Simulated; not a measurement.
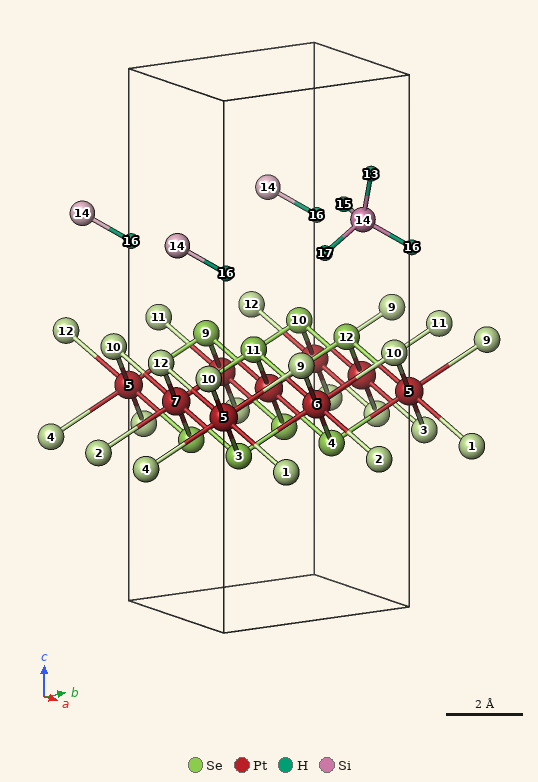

*The input geometry (ball-and-stick view of the cell of the calculation, with the vacuum cut short, seen slightly off an axis; neighbours outside the cell are drawn fainter; atoms are numbered from 1 in the order of the input).*

Single-point calculation, with input and output: Pt4SiH4Se8 (part 1 of 2)

- system: Pt4SiH4Se8 (slab, 17 atoms in the cell)
- method: DFT PBE+D3(BJ), scalar-relativistic, plane waves, PAW, no spin polarisation

The structure derives from an entry of the Crystallography Open Database. It belongs to a series of runs on one base structure; here: the whole at its places in the relaxed adsorbed structure. Figures and captions count atoms from 1; the log counts them from 0 in places.

**Input file**
```yaml
crystal:
  lattice:
    - [7.5434048785, 0.0, 0.0]
    - [-3.7717024393, 6.5327802559, 0.0]
    - [0.0, 0.0, 22.5470116858]
  atoms:
    - { symbol: Se, position: [0.3333333333, 0.1666666667, 0.3548142038] }
    - { symbol: Se, position: [0.3333333333, 0.6666666667, 0.3548142038] }
    - { symbol: Se, position: [0.8333333333, 0.1666666667, 0.3548142038] }
    - { symbol: Se, position: [0.8333333333, 0.6666666667, 0.3548142038] }
    - { symbol: Pt, position: [-4.4151e-06, -2.97092e-05, 0.4120657191] }
    - { symbol: Pt, position: [4.9386e-06, 0.5000243849, 0.4120392568] }
    - { symbol: Pt, position: [0.4999131056, 0.0001579857, 0.4117484535] }
    - { symbol: Pt, position: [0.4999182667, 0.4998903033, 0.4119933511] }
    - { symbol: Se, position: [0.166732779, 0.3334485287, 0.4691624001] }
    - { symbol: Se, position: [0.167616438, 0.8336483775, 0.4689862027] }
    - { symbol: Se, position: [0.6663228869, 0.3327142013, 0.4690874808] }
    - { symbol: Se, position: [0.6657615504, 0.8335411698, 0.4686671485] }
    - { symbol: H, position: [0.9475946984, 0.8211281986, 0.6725224134] }
    - { symbol: Si, position: [0.8539025089, 0.8252855847, 0.6145269855] }
    - { symbol: H, position: [0.6574561999, 0.822907534, 0.6252481123] }
    - { symbol: H, position: [0.9983838052, 1.0148007412, 0.5814671313] }
    - { symbol: H, position: [0.8131927404, 0.641592109, 0.579081065] }
basis:
  ecutwfc: 420
kpoints:
  mp_grid: { grid: [3, 3, 1] }
hamiltonian:
  xc: pbe
  dispersion: d3bj
scf:
  occupations: { method: gaussian, width: 0.1 }
output:
  forces: true
  eigenvalues: true
  write_density: true
  volumetric_format: npy
efield:
  axis: 3
  dipole_correction: true
  ramp_width: 0.04
```

Machine: 4 threads of Intel Xeon @ 2.50GHz (Skylake/Cascade Lake), 16 GiB of memory available, shared host.

Launched with:
```bash
dft run input.yaml --threads 4 --pin off --max-ram 12288MiB --backend cpu --events-out ev --progress --plain --runs-dir out
```

**What the program printed**
```
Engine: dft, x86_64-unknown-linux-gnu
Pseudopotentials: kind: paw
Pseudopotential: Se, paw, valence charge 16, recommended cutoff 420 eV (normal), Se.paw
Pseudopotential: Pt, paw, valence charge 18, recommended cutoff 420 eV (normal), Pt.paw
Pseudopotential: H, paw, valence charge 1, recommended cutoff 420 eV (normal), H.paw
Pseudopotential: Si, paw, valence charge 4, recommended cutoff 420 eV (normal), Si.paw
Functional definition: PBE
  parameter kappa = 0.804
  parameter beta = 0.06672455060314922
  exchange = pbe_x(kappa = kappa, mu = beta*pi^2/3)
  correlation = pbe_c(beta = beta)
Crystal: 17 atoms, lattice volume = 1111.103 Å³
Basis set: ecut = 420 eV, 21783 PW (Γ), exchange–correlation on 108×108×320 points (8 copies of the dense FFT grid, shifted against one another)
Bands: 125, of which v1, the nominal top of the filled ones, is band 104 counted from 1 (103 counted from 0)
Symmetry: 1 space group operations
Space group: P1 (ITA 1), of the structure as read, at distance tolerance 1.0e-4 Å
k-points: 5 of 9 (time reversal used)
Non-local potential: Se, projectors of the file, l = 0: 2, l = 1: 2, l = 2: 3, l = 3: 1
Non-local potential: Pt, projectors of the file, l = 0: 3, l = 1: 2, l = 2: 2, l = 3: 1
Non-local potential: H, projectors of the file, l = 0: 2, l = 1: 1
Non-local potential: Si, projectors of the file, l = 0: 2, l = 1: 2, l = 2: 2
PAW form: soft (Blöchl's): semilocal exchange-correlation on the pseudo side does not see the compensation charge
PAW one-centre angular grid: Se, 590 points (default); XC on 64 Gauss nodes
PAW one-centre angular grid: Pt, 590 points (default); XC on 64 Gauss nodes
PAW one-centre angular grid: H, 110 points (default); XC on 64 Gauss nodes
PAW one-centre angular grid: Si, 110 points (default); XC on 64 Gauss nodes
Initial density: superposition of atomic densities (neutral atoms: chi_scale 0, normalization atom), corrected by the library's trained network
Initial wavefunctions: pseudopotential atomic-orbital guess
Functional: x = pbe(κ = 0.804, μ = 0.2195149727645171), c = pbe(β = 0.06672455060314922)
SCF iter   1: F=—  HF=-94552.433901 eV  |F-HF|=—  |Δ(HF+E_count)|=         —  Δρ=1.60e-3  dr2=3.81e-2  ethr=1.77e-3  p=-0.009 e·Å  D=-1.42e-3 V/Å  ΔV_dip=0.03 eV  dr2_dipole=8.64e-4  V_vac-E_F(+/−)=4.92/4.88 eV  ⟨swp⟩=6.4  Hψ=2288  notcnv=0  defer=31
efield: sawtooth ramp at fractional position 0.9937 (placed from the atoms, in the widest stretch of the axis that holds none; the zero of the levels goes with the place), width 0.0400; the density the first Hamiltonian is built on has a dipole p = -0.009 e·Å; the dipole correction subtracts the counter field D = -1.42e-3 V/Å, which shifts the + side's vacuum level by +0.03 eV against the − side's; the planar-averaged density in the ramp window peaks in size at 8.2e-6 e/Å³
preconditioner: auto → Resta (q_TF=auto, 2.064 Å⁻¹)  ε∞=2.5  [insulator: Δε(μ)=1.643 eV  Ē_g=9.046 eV  σ=0.100 eV  W_gap=1.00  n_scr=176 (ndim 8)  ℏωp=10.9 eV  f_vac=0.688  D(μ)=0.00/eV (n_scr^D=0)  ε∞_Penn≈2.5  vacuum switching on, ρ_ref=5.9e-3 e/Å³]
SCF iter   2: F=—  HF=-94552.442511 eV  |F-HF|=—  |Δ(HF+E_count)|=   8.61e-3  Δρ=8.48e-4  dr2=1.80e-2  ethr=1.83e-5  p=0.013 e·Å  D=2.19e-3 V/Å  ΔV_dip=-0.05 eV  dr2_dipole=8.13e-4  V_vac-E_F(+/−)=4.88/4.93 eV  ⟨swp⟩=2.6  Hψ=940  notcnv=0  defer=52
SCF iter   3: F=—  HF=-94552.443712 eV  |F-HF|=—  |Δ(HF+E_count)|=   1.20e-3  Δρ=5.69e-4  dr2=1.24e-2  ethr=8.64e-6  p=-0.004 e·Å  D=-6.27e-4 V/Å  ΔV_dip=0.01 eV  dr2_dipole=2.02e-3  V_vac-E_F(+/−)=4.89/4.88 eV  ⟨swp⟩=2.0  Hψ=755  notcnv=0  defer=52
SCF iter   4: F=—  HF=-94552.443785 eV  |F-HF|=—  |Δ(HF+E_count)|=   7.30e-5  Δρ=3.04e-4  dr2=4.34e-3  ethr=5.95e-6  p=0.016 e·Å  D=2.64e-3 V/Å  ΔV_dip=-0.06 eV  dr2_dipole=7.09e-4  V_vac-E_F(+/−)=4.85/4.91 eV  ⟨swp⟩=2.0  Hψ=738  notcnv=0  defer=52
SCF iter   5: F=—  HF=-94552.443530 eV  |F-HF|=—  |Δ(HF+E_count)|=   2.55e-4  Δρ=1.16e-4  dr2=1.78e-4  ethr=2.09e-6  p=0.010 e·Å  D=1.62e-3 V/Å  ΔV_dip=-0.04 eV  dr2_dipole=7.25e-6  V_vac-E_F(+/−)=4.87/4.90 eV  ⟨swp⟩=2.0  Hψ=617  notcnv=0  defer=52
SCF iter   6: F=—  HF=-94552.443658 eV  |F-HF|=—  |Δ(HF+E_count)|=   1.27e-4  Δρ=4.73e-5  dr2=3.27e-5  ethr=8.55e-8  p=0.008 e·Å  D=1.36e-3 V/Å  ΔV_dip=-0.03 eV  dr2_dipole=1.18e-7  V_vac-E_F(+/−)=4.87/4.90 eV  ⟨swp⟩=2.0  Hψ=773  notcnv=0  defer=52
SCF iter   7: F=—  HF=-94552.443478 eV  |F-HF|=—  |Δ(HF+E_count)|=   1.80e-4  Δρ=2.56e-5  dr2=1.12e-5  ethr=1.57e-8  p=0.008 e·Å  D=1.33e-3 V/Å  ΔV_dip=-0.03 eV  dr2_dipole=3.14e-8  V_vac-E_F(+/−)=4.87/4.90 eV  ⟨swp⟩=2.0  Hψ=767  notcnv=0  defer=52
SCF iter   8: F=—  HF=-94552.443477 eV  |F-HF|=—  |Δ(HF+E_count)|=   5.29e-7  Δρ=1.20e-5  dr2=1.75e-6  ethr=5.40e-9  p=0.008 e·Å  D=1.32e-3 V/Å  ΔV_dip=-0.03 eV  dr2_dipole=1.81e-10  V_vac-E_F(+/−)=4.87/4.90 eV  ⟨swp⟩=2.0  Hψ=744  notcnv=0  defer=52
SCF iter   9: F=-94552.443478 eV  HF=-94552.443478 eV  |F-HF|=9.36e-8  |Δ(HF+E_count)|=   8.27e-7  Δρ=1.84e-6  dr2=3.92e-8  ethr=4.81e-11  p=0.008 e·Å  D=1.31e-3 V/Å  ΔV_dip=-0.03 eV  dr2_dipole=2.47e-11  V_vac-E_F(+/−)=4.87/4.90 eV  ⟨swp⟩=15.4  Hψ=3431  notcnv=0
SCF 1 converged in 9 iterations: F = -94552.443478 eV  dr2 = 3.92e-8
  greatest PAW one-centre occupation: 1.000 electrons in one spin orbital (limit 2), on the Pt atom at site 6 (counted from 0), in its partial waves of l = 0
SCF converged after 9 iterations
Free energy (F): -94552.443478 eV
Harris-Foulkes:  -94552.443478 eV  (|F-HF|=9.36e-8)
Internal energy: -94552.443478 eV  (E = F + TS)
E sigma→0 (E₀):  -94552.443478 eV
Fermi energy:    -0.707430 eV
Dipole field:    D = 0.001307 V/Å  (p = 0.008026 e·Å, saw-weighted, corrected)
Work function:   Φ+ = 4.8735 eV   Φ− = 4.9030 eV
Levels:          The Fermi level and band energies are counted from a zero that moves with the ramp; work functions are not
--- Per-component energies (eV) ---
  E_band       = -6596.985960
  E_kinetic    = 3582.803270
  E_local      = -216649.378217  (includes V_loc(G=0)·N_el)
  E_nonlocal   = -3930.984727
  E_hartree    = 105950.733233
  E_xc         = -1967.607416
  E_vxc        = -2083.831031  (∫ρ·V_xc dr)
  E_paw        = -53626.128129  (= ΣΔE_a)
  E_vpaw       = 582.344199  (= ΣTr[D̂ρ^β])
  E_aug_tail   = -0.009072  (compensation charges beyond the density's cutoff)
  E_efield     = 0.000005  (sawtooth field / dipole correction)
  E_vefield    = 0.575984  (∫n·V_field dr)
  E_ewald      = 72091.925761
  E_disp       = -3.798187  (pairwise vdW)
  E_smearing   = -0.000000  (= −TS)
  E_closure    = -0.000000  (closes the sum)
  Σ components = -94552.443478   (vs F -94552.443478, Δ=0.00e0)
--- Forces (eV/Å), atoms counted from 1 ---
  atom   1  Se    -0.02813108     0.00975839     0.00479442
  atom   2  Se    -0.00922543    -0.03097285    -0.01255405
  atom   3  Se     0.02750586     0.02000605    -0.00283432
  atom   4  Se     0.00541249     0.00158234     0.02317073
  atom   5  Pt    -0.00155410    -0.00056206     0.00011973
  atom   6  Pt     0.00150923     0.00033099     0.00060204
  atom   7  Pt    -0.00103249    -0.00052742    -0.00156677
  atom   8  Pt     0.00008974     0.00076310    -0.00016255
  atom   9  Se     0.00024222    -0.00050046    -0.00108815
  atom  10  Se     0.00188785     0.00097796    -0.00477168
  atom  11  Se    -0.00054874    -0.00084886    -0.00533652
  atom  12  Se     0.00305658     0.00065030     0.00070083
  atom  13  H     -0.00051226     0.00089989    -0.00002480
  atom  14  Si    -0.00889440     0.00984973    -0.00445166
  atom  15  H      0.01466370     0.00093460    -0.00096009
  atom  16  H     -0.00456745    -0.01171143     0.00590386
  atom  17  H      0.00008893    -0.00062990    -0.00143725
  max |Σ_I F_I| component: 1.04e-4 eV/Å
--- Band table (eV; the first three rows and the last of 5) ---
```

Time and hardware: the PBE+D3(BJ) single point behind this (17 atoms in its input) needed 21 s (wall time) on 4 threads of Intel Xeon Platinum 8259CL (Skylake/Cascade Lake). The machine was shared with other jobs. The program was a development build.
